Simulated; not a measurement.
MoS$_{2}$: band-structure calculation

System: MoS$_{2}$ (P-6m2, 3 atoms in the cell).
Method: DFT r2SCAN, scalar-relativistic, plane waves, PAW, no spin polarisation.

The structure comes from a database or a generator, so it may or may not be a known phase. Figures and captions count atoms from 1; the log counts them from 0 in places.

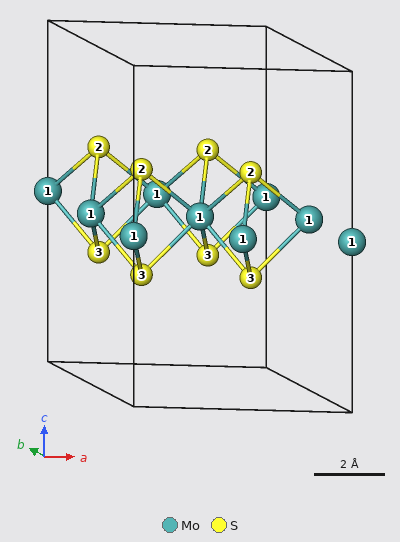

Figure 1. The structure (ball-and-stick view of the 2 × 2 repeat of the cell, with the vacuum cut short, seen slightly off an axis; atoms are numbered from 1 in the order of the input). Near neighbours in the crystal (not all of them lie inside the picture): Mo has 6 S at 2.41 Å; S has 3 Mo at 2.41 Å.

**Key numbers**

```csv
quantity,value
outcome,converged
space group (tolerance 0.01 Å),P-6m2 (187)
electrons treated,26
free energy,−6782.1185 eV
Fermi energy,0.456 eV
gap on the k-point mesh,1.74 eV
gap on the band path,1.74 eV
pressure,−0.40 GPa
largest force (length of the vector),0.209 eV/Å
hardware,"1 thread of Intel Xeon @ 2.70GHz, 189 GiB of memory available, shared host"
wall time,90 s
peak memory,0.77 GiB
```

**Remarks**

Warnings of the run: the exchange-correlation potential is rough where the density is thin.

**The input**
```yaml
crystal:
  lattice:
    - [3.184562636, 0.0, 0.0]
    - [-1.592281318, 2.7579121427, 0.0]
    - [0.0, 0.0, 17.3346376728]
  atoms:
    - { symbol: Mo, position: [0.0, 0.0, 0.0] }
    - { symbol: S, position: [0.3333333333, 0.6666666667, 0.0901545119] }
    - { symbol: S, position: [0.3333333333, 0.6666666667, 0.9098454881] }
basis:
  ecutwfc: 500
kpoints:
  mp_grid: { grid: [12, 12, 2] }
  band_path:
    path:
      - [[0.0, 0.0, 0.0], [0.5, 0.0, 0.0], [0.33333333, 0.33333333, 0.0], [0.0, 0.0, 0.0], [0.0, 0.0, 0.5], [0.5, 0.0, 0.5], [0.33333333, 0.33333333, 0.5], [0.0, 0.0, 0.5]]
      - [[0.5, 0.0, 0.5], [0.5, 0.0, 0.0]]
      - [[0.33333333, 0.33333333, 0.5], [0.33333333, 0.33333333, 0.0]]
    npoints: 14
hamiltonian:
  xc: r2scan
scf:
  occupations: { method: gaussian, width: 0.02 }
  n_extra_bands: 7
output:
  forces: true
  stress: true
  eigenvalues: true
  populations: true
  dos: { projected: true, de: 0.02, nscf_kmesh: { grid: [18, 18, 3] } }
  bader: true
  write_density: true
  write_potential: true
  elf: true
  volumetric_format: npy
```

Launched with:
```bash
dft run input.yaml --threads 1 --pin off --max-ram 2560MiB --backend cpu --events-out ev --progress --plain --runs-dir out
```

**The program's output**
```
scf.n_extra_bands = 7 over 13 filled bands (N_el = 26.0): the run solves 20 bands
Engine: dft, x86_64-unknown-linux-gnu
Pseudopotentials: kind: paw
Pseudopotential: Mo, paw, valence charge 14, recommended cutoff 500 eV (meta_gga), Mo.paw
Pseudopotential: S, paw, valence charge 6, recommended cutoff 500 eV (meta_gga), S.paw
Functional definition: r2SCAN
  parameter k0 = 0.174
  parameter k1 = 0.065
  parameter a1 = 4.9479
  exchange = r2scan_x(k0 = k0, k1 = k1, a1 = a1)
  correlation = r2scan_c
Crystal: 3 atoms, lattice volume = 152.246 Å³
Basis set: ecut = 500 eV, 3849 PW (Γ), exchange–correlation on 96×96×512 points (64 copies of the dense FFT grid, shifted against one another)
Bands: 20, of which v1, the nominal top of the filled ones, is band 13 counted from 1 (12 counted from 0)
Symmetry: 12 space group operations
Space group: P-6m2 (ITA 187), of the structure as read, at distance tolerance 5.3e-5 Å
k-points: 38 of 288 (time reversal used)
Non-local potential: Mo, projectors of the file, l = 0: 3, l = 1: 2, l = 2: 2, l = 3: 1
Non-local potential: S, projectors of the file, l = 0: 2, l = 1: 2, l = 2: 2
PAW form: soft (Blöchl's): semilocal exchange-correlation on the pseudo side does not see the compensation charge
PAW frozen core: Mo, regenerated for the run's functional (the file was generated under x = pbe(κ = 0.804, μ = 0.2195149727645171), c = pbe(β = 0.06672455060314922))
PAW frozen core: S, regenerated for the run's functional (the file was generated under x = pbe(κ = 0.804, μ = 0.2195149727645171), c = pbe(β = 0.06672455060314922))
PAW one-centre angular grid: Mo, 590 points (default); XC on 160 Gauss nodes
PAW one-centre angular grid: S, 302 points (default); XC on 160 Gauss nodes
Initial density: superposition of atomic densities (neutral atoms: chi_scale 0, normalization atom), corrected by the library's trained network
Initial wavefunctions: pseudopotential atomic-orbital guess
Functional: x = r2scan, c = r2scan; τ floored in thin density (d = 2e-4 eV/Å³)
SCF iter   1: F=—  HF=-6782.072624 eV  |F-HF|=—  |Δ(HF+E_count)|=         —  Δρ=5.80e-3  dr2=5.73e-2  dr2_τ=5.01e-2  ethr=1.77e-3  ⟨swp⟩=9.3  Hψ=5178  notcnv=0  defer=3
preconditioner: auto → none  [insulator: Δε(μ)=1.772 eV  Ē_g=10.519 eV  σ=0.020 eV  W_gap=1.00  n_scr=10 (ndim 8)  ℏωp=12.8 eV  f_vac=0.616  D(μ)=0.00/eV (n_scr^D=0)  ε∞_Penn≈2.5]
SCF iter   2: F=—  HF=-6782.143381 eV  |F-HF|=—  |Δ(HF+E_count)|=   7.08e-2  Δρ=6.90e-3  dr2=2.08e-1  dr2_τ=1.33e-2  ethr=2.20e-4  ⟨swp⟩=3.1  Hψ=1849  notcnv=0  defer=112  recentre
SCF iter   3: F=—  HF=-6782.113636 eV  |F-HF|=—  |Δ(HF+E_count)|=   2.97e-2  Δρ=3.49e-3  dr2=1.27e-2  dr2_τ=4.94e-4  ethr=2.20e-4  ⟨swp⟩=3.1  Hψ=1212  notcnv=0  defer=112
SCF iter   4: F=—  HF=-6782.117882 eV  |F-HF|=—  |Δ(HF+E_count)|=   4.25e-3  Δρ=7.38e-4  dr2=3.02e-4  dr2_τ=5.70e-5  ethr=4.88e-5  ⟨swp⟩=3.0  Hψ=1384  notcnv=0  defer=112
SCF iter   5: F=—  HF=-6782.118423 eV  |F-HF|=—  |Δ(HF+E_count)|=   5.41e-4  Δρ=1.44e-4  dr2=8.72e-6  dr2_τ=3.32e-6  ethr=1.16e-6  ⟨swp⟩=2.9  Hψ=1562  notcnv=0  defer=112
SCF iter   6: F=—  HF=-6782.118541 eV  |F-HF|=—  |Δ(HF+E_count)|=   1.17e-4  Δρ=5.18e-5  dr2=1.32e-6  dr2_τ=1.44e-7  ethr=3.36e-8  ⟨swp⟩=3.1  Hψ=1484  notcnv=0  defer=112
iter 7 met the thresholds in force, and the SCF goes on: an eigenvalue changes by 10.71 meV, over its tolerance of 10.00 meV (output.eigenvalues, Limitations)
SCF iter   7: F=-6782.118544 eV  HF=-6782.118544 eV  |F-HF|=9.27e-8  |Δ(HF+E_count)|=   3.04e-6  Δρ=6.46e-6  dr2=4.00e-8  dr2_τ=5.04e-9  ethr=3.85e-10  ⟨swp⟩=18.6  Hψ=7494  notcnv=0
SCF iter   8: F=-6782.118544 eV  HF=-6782.118544 eV  |F-HF|=3.02e-9  |Δ(HF+E_count)|=   1.01e-7  Δρ=2.35e-6  dr2=7.95e-9  dr2_τ=5.43e-10  ethr=1.54e-10  ⟨swp⟩=10.7  Hψ=5565  notcnv=0
SCF 1 converged in 8 iterations: F = -6782.118544 eV  dr2 = 7.95e-9
  greatest PAW one-centre occupation: 0.996 electrons in one spin orbital (limit 2), on the Mo atom at site 0 (counted from 0), in its partial waves of l = 0
```

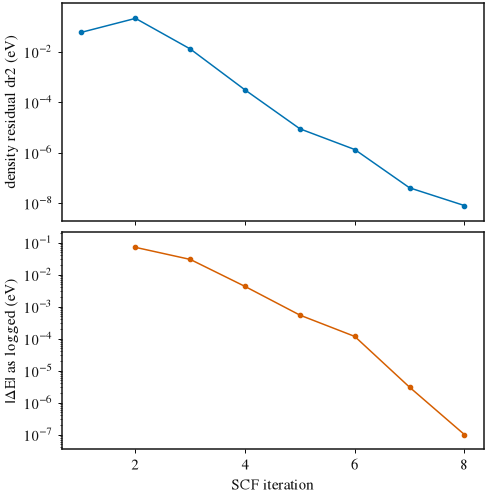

Figure 2. Convergence of the self-consistent field: density residual dr2 and size of the energy change against the SCF iteration. The residual comes down, with one marked jump up, by a factor of about 4, at step 2.

```
NSCF: frozen V_eff on 129 k-points
NSCF: frozen V_eff on 74 k-points
WARN: The output density's exchange-correlation potential varies sharply where the density is thin. Do not read a vacuum level from v_tot or v_xc, or from such a field of the output density. On a cell that repeats whose density bears no net charge and no dipole along the vacuum's axis use v_es (v_loc + v_h of the components); under efield.dipole_correction with no amplitude use v_es + v_field, which holds any external_charges[].barrier, or the levels of the report's work_function block, which leave it out; under a non-zero efield.amplitude the vacuum is tilted and has no level; on a cell that repeats and bears such a dipole with no correction it is tilted too, and efield.dipole_correction with no amplitude gives each side of its ramp a level where efield: is served; in a cell that repeats whose density bears a net charge (total_charge, or a fill off its count) it is curved and has none; of a slab under crystal.periodic whose density bears no net charge use v_es, which has a level on each side, short of where the two are joined; of another it falls or rises all the way out and has none; of a slab beside external_charges read slab_vacuum_level instead, which it has where they leave it neutral. The grid or the basis barely resolves most such structure, and the values can differ between equally converged runs; as a rule a tighter scf.convergence.dr2_threshold does not remove it. Where the density itself ripples (under the LDA too) a higher basis.ecutwfc lessens it. The files hold the spikes' plane waves up to the density's cutoff. Files: v_tot_of_output_density and the like, and their columns of v_z.tsv (output.write_potential); v_xc_of_output_density and the like, and their columns of v_comp_z.tsv (output.write_potential_components). Measured: with its Gaussian average of σ = 0.25 Å subtracted twice, the exchange-correlation potential is over 0.1 eV at 1695 of the grid points where the equally averaged density (valence and model cores) is under 1e-3 e/Å³, and 1.02 eV at the most among them, at an averaged density of 5.0e-9 e/Å³. The input density's (outcome.potential() and, of a run that writes arrays, v_tot and v_xc) is over 0.1 eV, so measured, at 498 points of its own thin density, 0.313 eV at the most. See output.write_potential in the manual, Limitations
SCF converged after 8 iterations
an eigenvalue changed by more than its tolerance at an iteration that met the thresholds in force, so the SCF went on 1 time: the last check found none over its tolerance
Free energy (F): -6782.118544 eV
Harris-Foulkes:  -6782.118544 eV  (|F-HF|=3.02e-9)
Internal energy: -6782.118544 eV  (E = F + TS)
E sigma→0 (E₀):  -6782.118544 eV
Fermi energy:    0.455509 eV
--- Per-component energies (eV) ---
  E_band       = -448.532798
  E_kinetic    = 653.532186
  E_local      = -13017.022336  (includes V_loc(G=0)·N_el)
  E_nonlocal   = 198.322166
  E_hartree    = 6145.080353
  E_xc         = -362.055847
  E_vxc        = -445.454099  (∫ρ·V_xc dr)
  E_paw        = -4435.753837  (= ΣΔE_a)
  E_vpaw       = -154.041253  (= ΣTr[D̂ρ^β])
  E_aug_tail   = 0.000009  (compensation charges beyond the density's cutoff)
  E_vtau       = 25.971156  (kinetic-family band-sum trace: ∫τ·v_τ [+ j·A + Jᵃ·Aᵃ] dr)
  E_ewald      = 4036.219499
  E_core_change = -0.440737  (= ΣΔE_core)
  E_smearing   = -0.000000  (= −TS)
  E_closure    = -0.000000  (closes the sum)
  Σ components = -6782.118544   (vs F -6782.118544, Δ=0.00e0)
--- Forces (eV/Å), atoms counted from 1 ---
  atom   1  Mo    -0.00000000    -0.00000000     0.00000000
  atom   2  S      0.00000000    -0.00000000    -0.20917527
  atom   3  S      0.00000000    -0.00000000     0.20917527
  max |Σ_I F_I| component: 6.48e-17 eV/Å
--- Stress (GPa, compression-positive) ---
       -0.257164       0.000000       0.000000
       -0.000000      -0.257164       0.000000
        0.000000       0.000000      -0.687960
  P = ⅓ Tr σ = -0.4008 GPa (-4.008 kbar)
--- Band table (eV; the first three rows and the last of 38) ---
  k-point 0: bands = ["-63.2747", "-36.6654", "-36.4566", "-36.4566", "-15.1866", "-13.8178", "-6.2543", "-3.1817", "-3.1817", "-2.3122", "-2.0433", "-2.0433", "-0.4134", "2.4999", "2.4999", "2.7320", "2.7320", "5.5391", "5.9390", "6.2888"]
  k-point 1: bands = ["-63.2747", "-36.6654", "-36.4566", "-36.4566", "-15.1867", "-13.8178", "-6.2543", "-3.1817", "-3.1817", "-2.3122", "-2.0433", "-2.0433", "-0.4134", "2.4999", "2.4999", "2.7320", "2.7320", "5.6268", "5.7471", "6.4217"]
  k-point 2: bands = ["-63.2720", "-36.6600", "-36.4836", "-36.4627", "-15.0804", "-13.7751", "-6.1336", "-3.4130", "-3.0722", "-2.8266", "-2.2110", "-1.6935", "-0.4703", "2.3843", "2.4642", "2.6124", "2.6842", "5.7011", "6.0737", "6.6897"]
  k-point 37: bands = ["-63.2289", "-36.7520", "-36.7066", "-36.5739", "-12.9821", "-12.9076", "-6.0349", "-5.2048", "-4.6352", "-4.1414", "-3.4340", "-2.7166", "-0.4547", "1.3246", "2.8379", "3.2972", "4.7197", "7.1736", "7.6628", "9.7810"]
--- Löwdin populations: 3 sites ---
  site symbol       q [e]
     0     Mo     13.6238
     1      S      6.0857
     2      S      6.0857
  spilling = 0.007878 (of n_electrons = 26.000000)
--- Bader charges: 3 sites ---
  site symbol  charge [e]  shift [e]
     0     Mo      1.3182     0.0016
     1      S     -0.6591     0.0008
     2      S     -0.6591     0.0008
  estimated error of the sums over rays = 7.3e-4 e
```

**File bader_charges.tsv**
```
# site	symbol	x_ang	y_ang	z_ang	partial_charge_e	electrons	volume_ang3	relative_density_drop	shared_charge_e	partial_wave_shift_e
# quadrature_error_electrons = 7.3e-4
0	Mo	0.0000	0.0000	0.0000	1.31815	40.68185	12.49	-	1.31815	0.00162
1	S	0.0000	1.8386	1.5628	-0.65907	16.65907	23.54	-	-0.65907	0.00081
2	S	0.0000	1.8386	15.7718	-0.65908	16.65908	23.55	-	-0.65908	0.00081
```

**File populations.tsv**
```
# site	symbol	l	j	q
# orbitals = lowdin
# n_electrons = 26.000000
# spilling = 0.007878
0	Mo	0_4S	-	1.968118
0	Mo	0_5S	-	0.513770
0	Mo	1_4P	-	5.994129
0	Mo	2_4D	-	5.147747
1	S	0_3S	-	1.766679
1	S	1_3P	-	4.319020
2	S	0_3S	-	1.766679
2	S	1_3P	-	4.319020
```

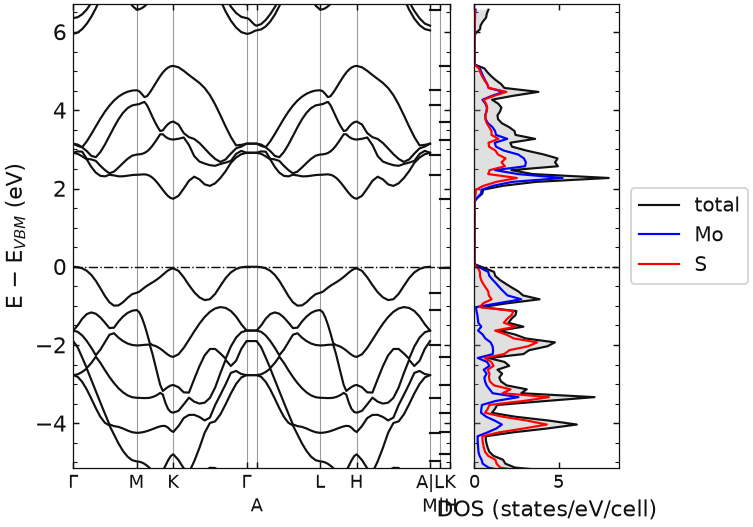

Figure 3. Band structure along Γ–M–K–Γ–A–L–H–A|L–M|H–K and density of states (projected on Löwdin-orthogonalised atomic shells), with energies from the valence-band top. There is a gap of 1.74 eV on this path.

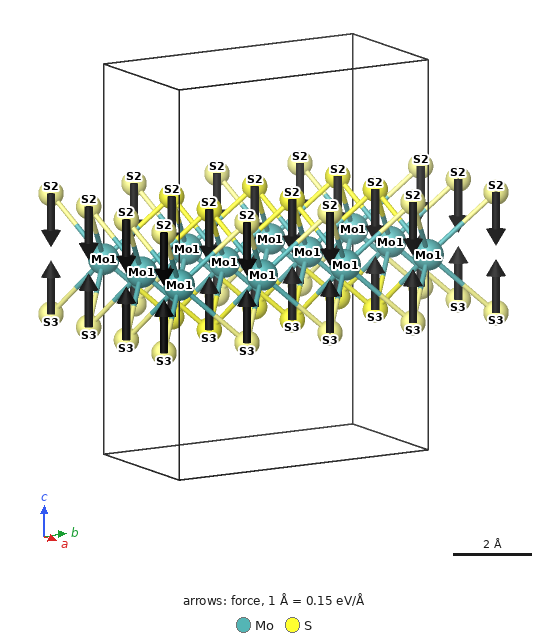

Figure 4. Forces on the atoms as black arrows (ball-and-stick view of the 2 × 3 repeat of the cell, with the vacuum cut short, seen slightly off an axis; neighbours outside the cell are drawn fainter; atoms are numbered from 1 in the order of the input). The largest act on S2, S3 (0.21 eV/Å). The geometry is not a stationary point of this energy.

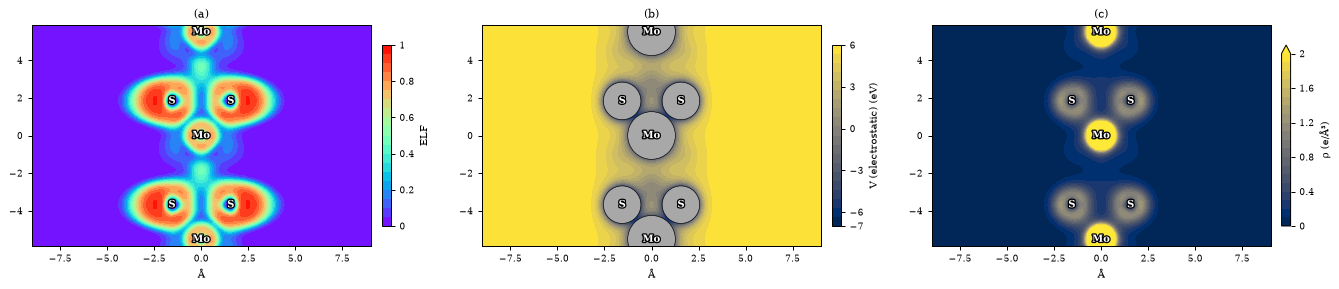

Figure 5. (a) electron localisation function; (b) electrostatic potential (local pseudopotential plus Hartree) felt by an electron; (c) valence electron density on the (110) plane of the conventional cell. Grey discs, where drawn, cover atomic cores. Mo–S (2.41 Å): ρ is about 0.61 e/Å³ halfway; the ELF is about 0.45 at the midpoint. The density dies away to nearly zero in the voids. The strong features right at Mo lie inside the PAW spheres (semicore, d or f shells) and say nothing about bonding. Outside the cores the potential energy rises away from the atoms and is highest about 2.7 Å from the nearest atoms; outside the discs it spans about 12 eV, and its zero is arbitrary. The plotted fields are those of the smooth pseudo-waves, so they aren't physical inside the PAW spheres.

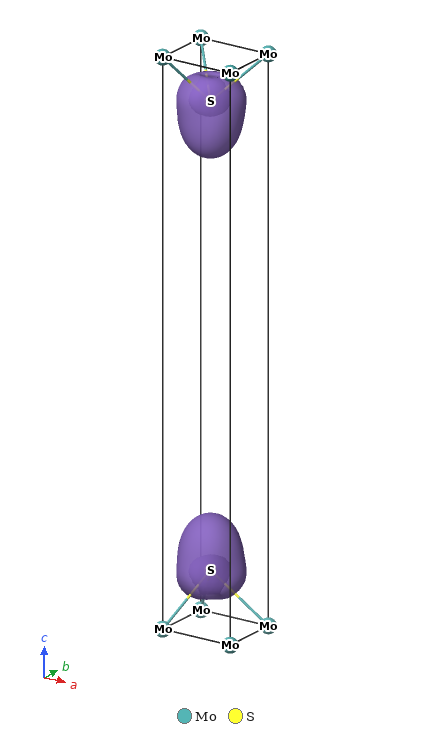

Figure 6. Isosurface of the ELF at 0.75 (purple), seen slightly off an axis. Core shells and regions of very low density are left out. Sticks mark near contacts. The outline is the cell set on symmetry axes. Values along some short contacts: Mo–S (2.41 Å): the ELF is about 0.45 at the midpoint.
